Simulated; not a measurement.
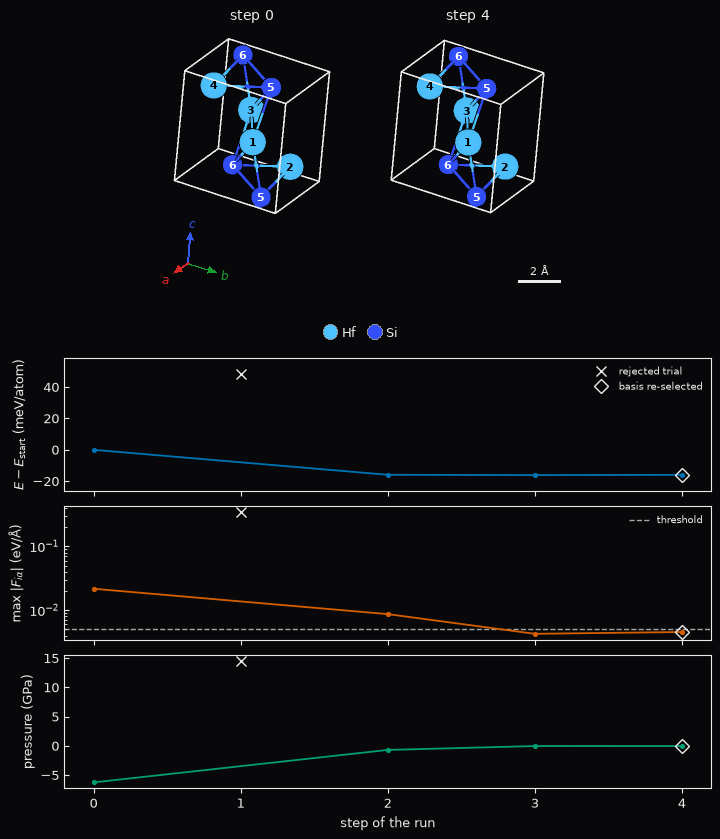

First and last geometry of a relaxation of crystalline Hf2Si (set up in I4/mcm), with the history of the run. Style: ball-and-stick. Shown: the cell of the calculation, slightly off an axis.

These are results of an electronic-structure code, DFT LDA, scalar-relativistic, plane waves, PAW, not measurements. Settings: plane-wave cutoff 420 eV; k-point mesh 10 × 10 × 10; occupations gaussian; smearing width 0.1 eV; no spin polarisation; cell and atoms relaxed; force threshold 0.005 eV/Å; at most 80 steps.

**Did the run converge, and what did it change?**

It converged. The atoms keep their places relative to the cell (all moves are under 0.005 Å). The volume changes by −4.2 %, with a = b = c 5.303 → 5.225 Å (−1.5 %), γ 121.7° → 121.5°. Some distances before and after: Hf1–Hf2 3.497 → 3.442 Å, Hf1–Hf3 2.899 → 2.855 Å, Hf1–Hf2 (another image) 3.298 → 3.254 Å, Hf1–Si5 2.790 → 2.748 Å. The space group stays I4/mcm (No. 140). Over 2 accepted moves (4 points after the start) the energy falls by 15.9 meV per atom. Largest force component: 0.022 eV/Å at the start, 0.0046 eV/Å at the end. The pressure goes from −6.24 to −0.03 GPa. The line search rejected the trial step at point 1 of the run, counted from 0. At 1 point the geometry stayed and the basis and grid were re-selected for the new cell (energy shift of 0.2 meV per atom at most each time). Cost: 4.3 min on 2 threads of Intel(R) Xeon(R) Processor @ 2.50GHz (Skylake/Cascade Lake), on a shared host, peak memory 0.84 GiB.
